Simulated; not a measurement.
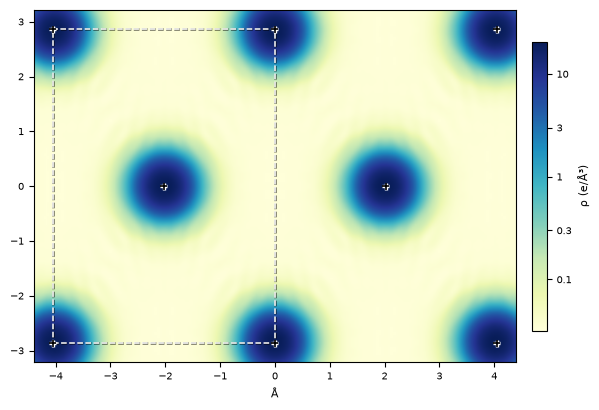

The valence electron density on a plane through atoms (crosses mark nuclei in the plane).

These are results of an electronic-structure code, DFT LDA, scalar-relativistic, plane waves, PAW, not measurements.

Candidates:
A. InP, a = 5.83 Å, b = 5.83 Å, c = 5.83 Å, α = 90.00°, β = 90.00°, γ = 90.00°. Space group F-43m; a cell that goes back to a database of computed crystals (as listed there, or changed since), not necessarily the ambient phase.
B. WS₂, a = 3.13 Å, b = 3.13 Å, c = 12.16 Å, α = 90.00°, β = 90.00°, γ = 120.00°. Space group P6₃/mmc; a cell that goes back to a database of computed crystals (as listed there, or changed since), not necessarily the ambient phase.
C. Na, a = 4.05 Å, b = 4.05 Å, c = 4.05 Å, α = 90.00°, β = 90.00°, γ = 90.00°. Space group Im-3m; a cell that goes back to a database of computed crystals (as listed there, or changed since), not necessarily the ambient phase; computed without spin polarisation.

Which candidate gave the map?

Candidate C: Na on the (011) plane of the conventional cell, which holds Na. Na–Na (3.51 Å): the density is about 0.04 e/Å³ at the midpoint, with its minimum of 0.03 e/Å³ about 1.6 Å from Na.

Run times: 3 timed runs behind this (LDA cell relaxation) took 3.4 to 17 s of wall time each, on 4 to 8 threads of AMD EPYC (Zen 3) or Intel Xeon at 2.7 GHz. Launch command of the longest: `dft run input.yaml --threads 4 --pin off --max-ram 8192MiB --backend cpu --events-out ev --progress --plain --runs-dir out`. The hosts were shared with other jobs. The program was a development build.
